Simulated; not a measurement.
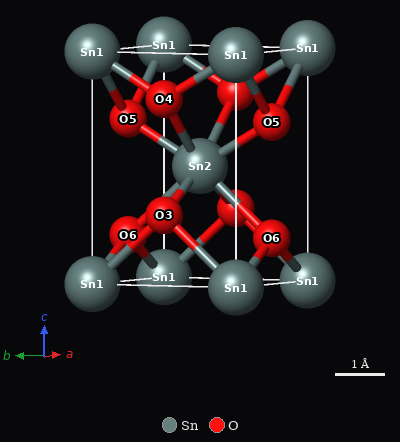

The structure as given in the input (ball-and-stick view of the cell of the calculation, seen at an oblique angle; atoms are numbered from 1 in the order of the input).

# From SnO2 to ZrO2

System: SnO2 (P4₂/nmc, 6 atoms in the cell).
Method of run A: DFT r2SCAN, scalar-relativistic, plane waves, PAW, no spin polarisation.
System of run B: ZrO2 (P4₂/nmc, 6 atoms in the cell).

On run A: The structure was made by swapping elements on the sites of another compound; it need not be a known phase. On run B: The structure derives from a Materials Project entry. Text and figures count atoms from 1; the logs count them from 0 in places.

### The input, run A
```yaml
crystal:
  lattice:
    - [3.3271758611, 0.0, 0.0]
    - [0.0, 3.3271758611, 0.0]
    - [0.0, 0.0, 4.8299556683]
  atoms:
    - { symbol: Sn, position: [0.0, 0.0, 0.0] }
    - { symbol: Sn, position: [0.5, 0.5, 0.5] }
    - { symbol: O, position: [0.0, 0.5, 0.3032141989] }
    - { symbol: O, position: [0.0, 0.5, 0.8032141989] }
    - { symbol: O, position: [0.5, 0.0, 0.6967858011] }
    - { symbol: O, position: [0.5, 0.0, 0.1967858011] }
basis:
  ecutwfc: 500
kpoints:
  mp_grid: { grid: [6, 6, 4] }
hamiltonian:
  xc: r2scan
scf:
  occupations: { method: gaussian, width: 0.1 }
output:
  forces: true
  stress: true
  eigenvalues: true
```

Command:
```bash
dft run input.yaml --threads 2 --pin off --max-ram 5120MiB --backend cpu --events-out ev --progress --plain --runs-dir out
```

Hardware: 2 threads of Oxide Virtual Turin-like (Zen 5), 32 GiB of memory available, shared host.

### Output, shortened to warnings, some set-up lines, iterations and results (run A)
```
Basis set: ecut = 500 eV, 1345 PW (Γ), exchange–correlation on 100×100×144 points (64 copies of the dense FFT grid, shifted against one another)
Symmetry: 16 space group operations
k-points: 30 of 144
Initial density: superposition of atomic densities (neutral atoms: chi_scale 0, normalization atom), corrected by the library's trained network
[...]
SCF iter   1: F=—  HF=-14348.315735 eV  |F-HF|=—  |Δ(HF+E_count)|=         —  Δρ=1.32e-2  dr2=7.62e-2  dr2_τ=5.40e-1  ethr=1.77e-3  ⟨swp⟩=5.9  Hψ=4089  notcnv=0
SCF iter   2: F=—  HF=-14348.556667 eV  |F-HF|=—  |Δ(HF+E_count)|=   2.41e-1  Δρ=7.95e-3  dr2=2.24e-2  dr2_τ=1.09e-3  ethr=1.46e-4  ⟨swp⟩=2.0  Hψ=2100  notcnv=0  defer=60
SCF iter   3: F=—  HF=-14348.555258 eV  |F-HF|=—  |Δ(HF+E_count)|=   1.41e-3  Δρ=1.54e-3  dr2=6.16e-4  dr2_τ=6.37e-5  ethr=4.31e-5  ⟨swp⟩=2.1  Hψ=1286  notcnv=0
SCF iter   4: F=—  HF=-14348.555293 eV  |F-HF|=—  |Δ(HF+E_count)|=   3.44e-5  Δρ=6.50e-4  dr2=2.19e-4  dr2_τ=1.21e-5  ethr=1.19e-6  ⟨swp⟩=2.7  Hψ=1796  notcnv=0
SCF iter   5: F=—  HF=-14348.555244 eV  |F-HF|=—  |Δ(HF+E_count)|=   4.86e-5  Δρ=1.09e-4  dr2=5.52e-6  dr2_τ=2.42e-7  ethr=4.22e-7  ⟨swp⟩=2.0  Hψ=1324  notcnv=0
SCF iter   6: F=—  HF=-14348.555245 eV  |F-HF|=—  |Δ(HF+E_count)|=   7.12e-7  Δρ=1.75e-5  dr2=1.74e-7  dr2_τ=1.08e-8  ethr=1.06e-8  ⟨swp⟩=2.6  Hψ=1558  notcnv=0
SCF iter   7: F=-14348.555245 eV  HF=-14348.555245 eV  |F-HF|=1.18e-9  |Δ(HF+E_count)|=   1.96e-8  Δρ=3.70e-6  dr2=6.56e-9  dr2_τ=3.91e-10  ethr=1.92e-10  ⟨swp⟩=6.2  Hψ=3848  …
SCF 1 converged in 7 iterations: F = -14348.555245 eV  dr2 = 6.56e-9
SCF converged after 7 iterations
Free energy (F): -14348.555245 eV
Harris-Foulkes:  -14348.555245 eV  (|F-HF|=1.18e-9)
Internal energy: -14348.555245 eV  (E = F + TS)
E sigma→0 (E₀):  -14348.555245 eV
Fermi energy:    16.689590 eV
--- Per-component energies (eV) ---
  E_band       = 118.400925
  E_kinetic    = 1125.458039
  E_local      = -1998.509012  (includes V_loc(G=0)·N_el)
  E_nonlocal   = 136.680442
  E_hartree    = 1189.852361
  E_xc         = -1046.289482
  E_vxc        = -636.193901  (∫ρ·V_xc dr)
  E_paw        = -8993.866488  (= ΣΔE_a)
  E_vpaw       = -927.539018  (= ΣTr[D̂ρ^β])
  E_aug_tail   = 0.004278  (compensation charges beyond the density's cutoff)
  E_vtau       = 38.794110  (kinetic-family band-sum trace: ∫τ·v_τ [+ j·A + Jᵃ·Aᵃ] dr)
  E_ewald      = -4763.228259
  E_core_change = 1.342876  (= ΣΔE_core)
  E_smearing   = -0.000000  (= −TS)
  E_closure    = -0.000000  (closes the sum)
  Σ components = -14348.555245   (vs F -14348.555245, Δ=0.00e0)
--- Forces (eV/Å), atoms counted from 1 ---
  atom   1  Sn     0.00000000     0.00000000     0.00000000
  atom   2  Sn     0.00000000     0.00000000    -0.00000000
  atom   3  O      0.00000000     0.00000000    -0.79899519
  atom   4  O      0.00000000     0.00000000    -0.79899519
  atom   5  O      0.00000000     0.00000000     0.79899519
  atom   6  O      0.00000000     0.00000000     0.79899519
  max |Σ_I F_I| component: 2.22e-16 eV/Å
--- Stress (GPa, compression-positive) ---
       80.587559       0.000000       0.000000
        0.000000      80.587559       0.000000
        0.000000       0.000000      80.054924
  P = ⅓ Tr σ = 80.4100 GPa (804.100 kbar)
```

For run B the input was changed thus:
```diff
-    - [3.3271758611, 0.0, 0.0]
-    - [0.0, 3.3271758611, 0.0]
-    - [0.0, 0.0, 4.8299556683]
+    - [3.60016846, 0.0, 0.0]
+    - [0.0, 3.60016846, 0.0]
+    - [0.0, 0.0, 5.22515604]
-    - { symbol: Sn, position: [0.0, 0.0, 0.0] }
-    - { symbol: Sn, position: [0.5, 0.5, 0.5] }
-    - { symbol: O, position: [0.0, 0.5, 0.3032141989] }
-    - { symbol: O, position: [0.0, 0.5, 0.8032141989] }
-    - { symbol: O, position: [0.5, 0.0, 0.6967858011] }
-    - { symbol: O, position: [0.5, 0.0, 0.1967858011] }
+    - { symbol: Zr, position: [0.0, 0.0, 0.0] }
+    - { symbol: Zr, position: [0.5, 0.5, 0.5] }
+    - { symbol: O, position: [0.0, 0.5, 0.30177491] }
+    - { symbol: O, position: [0.0, 0.5, 0.80177491] }
+    - { symbol: O, position: [0.5, 0.0, 0.69822509] }
+    - { symbol: O, position: [0.5, 0.0, 0.19822509] }
```

What does this change do to the results?

The total energies belong to different systems, so their difference says nothing on which is more stable or more accurate. The gap on the mesh goes from 4.04 to 4.61 eV. The pressure goes from 80.41 to −0.09 GPa. The largest force goes from 0.799 to 0.032 eV/Å. The volume per atom goes from 8.91 to 11.29 Å³. The number of SCF iterations is the same. The plane waves at Γ go from 1345 to 1723. On the same kind of shared host run B took about 1.5 times as long.

### Output, shortened to warnings, some set-up lines, iterations and results (run B)
```
Basis set: ecut = 500 eV, 1723 PW (Γ), exchange–correlation on 108×108×160 points (64 copies of the dense FFT grid, shifted against one another)
Symmetry: 16 space group operations
k-points: 30 of 144
Initial density: superposition of atomic densities (neutral atoms: chi_scale 0, normalization atom), corrected by the library's trained network
[...]
SCF iter   1: F=—  HF=-10676.173288 eV  |F-HF|=—  |Δ(HF+E_count)|=         —  Δρ=1.52e-2  dr2=1.85e-1  dr2_τ=3.81e-1  ethr=1.77e-3  ⟨swp⟩=5.0  Hψ=3685  notcnv=0
SCF iter   2: F=—  HF=-10676.295556 eV  |F-HF|=—  |Δ(HF+E_count)|=   1.22e-1  Δρ=6.61e-3  dr2=1.26e-2  dr2_τ=6.71e-3  ethr=3.85e-4  ⟨swp⟩=2.0  Hψ=1726  notcnv=0  defer=60
SCF iter   3: F=—  HF=-10676.295293 eV  |F-HF|=—  |Δ(HF+E_count)|=   2.63e-4  Δρ=2.78e-3  dr2=2.46e-3  dr2_τ=3.50e-4  ethr=2.62e-5  ⟨swp⟩=2.9  Hψ=1524  notcnv=0
SCF iter   4: F=—  HF=-10676.295342 eV  |F-HF|=—  |Δ(HF+E_count)|=   4.88e-5  Δρ=3.98e-4  dr2=4.59e-5  dr2_τ=1.10e-5  ethr=5.12e-6  ⟨swp⟩=2.1  Hψ=1452  notcnv=0
SCF iter   5: F=—  HF=-10676.295368 eV  |F-HF|=—  |Δ(HF+E_count)|=   2.61e-5  Δρ=9.29e-5  dr2=5.23e-6  dr2_τ=4.60e-7  ethr=9.56e-8  ⟨swp⟩=2.1  Hψ=1555  notcnv=0
SCF iter   6: F=—  HF=-10676.295368 eV  |F-HF|=—  |Δ(HF+E_count)|=   2.84e-7  Δρ=2.76e-5  dr2=5.44e-7  dr2_τ=4.22e-8  ethr=1.09e-8  ⟨swp⟩=2.0  Hψ=1320  notcnv=0
SCF iter   7: F=-10676.295367 eV  HF=-10676.295367 eV  |F-HF|=1.50e-8  |Δ(HF+E_count)|=   9.52e-8  Δρ=5.68e-6  dr2=2.39e-8  dr2_τ=4.81e-10  ethr=2.08e-10  ⟨swp⟩=5.5  Hψ=3292  …
SCF 1 converged in 7 iterations: F = -10676.295367 eV  dr2 = 2.39e-8
SCF converged after 7 iterations
Free energy (F): -10676.295367 eV
Harris-Foulkes:  -10676.295367 eV  (|F-HF|=1.50e-8)
Internal energy: -10676.295367 eV  (E = F + TS)
E sigma→0 (E₀):  -10676.295367 eV
Fermi energy:    13.059796 eV
--- Per-component energies (eV) ---
  E_band       = -184.970459
  E_kinetic    = 1378.103287
  E_local      = -2349.849302  (includes V_loc(G=0)·N_el)
  E_nonlocal   = 339.266348
  E_hartree    = 776.895712
  E_xc         = -610.946250
  E_vxc        = -852.420737  (∫ρ·V_xc dr)
  E_paw        = -6579.185305  (= ΣΔE_a)
  E_vpaw       = -305.677876  (= ΣTr[D̂ρ^β])
  E_aug_tail   = 0.004162  (compensation charges beyond the density's cutoff)
  E_vtau       = 51.807352  (kinetic-family band-sum trace: ∫τ·v_τ [+ j·A + Jᵃ·Aᵃ] dr)
  E_ewald      = -3630.126773
  E_core_change = -0.457247  (= ΣΔE_core)
  E_smearing   = -0.000000  (= −TS)
  E_closure    = -0.000000  (closes the sum)
  Σ components = -10676.295367   (vs F -10676.295367, Δ=0.00e0)
--- Forces (eV/Å), atoms counted from 1 ---
  atom   1  Zr     0.00000000     0.00000000     0.00000000
  atom   2  Zr     0.00000000     0.00000000    -0.00000000
  atom   3  O      0.00000000     0.00000000     0.03155189
  atom   4  O      0.00000000     0.00000000     0.03155189
  atom   5  O      0.00000000     0.00000000    -0.03155189
  atom   6  O      0.00000000     0.00000000    -0.03155189
  max |Σ_I F_I| component: 8.33e-17 eV/Å
--- Stress (GPa, compression-positive) ---
        0.017172       0.000000       0.000000
        0.000000       0.017172       0.000000
        0.000000       0.000000      -0.302539
  P = ⅓ Tr σ = -0.0894 GPa (-0.894 kbar)
```

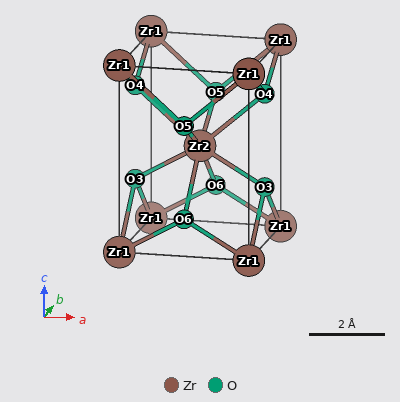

The input structure of run B (ball-and-stick view of the cell of the calculation, seen slightly off an axis; atoms are numbered from 1 in the order of the input).

### The two runs side by side

```csv
quantity,run A,run B
outcome,converged,converged
free energy per atom (eV),−2391.4259,−1779.3826
gap on the mesh (eV),4.04,4.61
pressure (GPa),80.41,−0.09
volume per atom (Å³),8.91,11.29
largest force (eV/Å),0.799,0.032
SCF iterations,7,7
irreducible k-points,30,30
plane waves at Γ,1345,1723
wall time (shared host),3.8 s,5.7 s
```

For run A: The cell is under a pressure of 80 GPa at this level, so it is not at its volume of zero pressure.
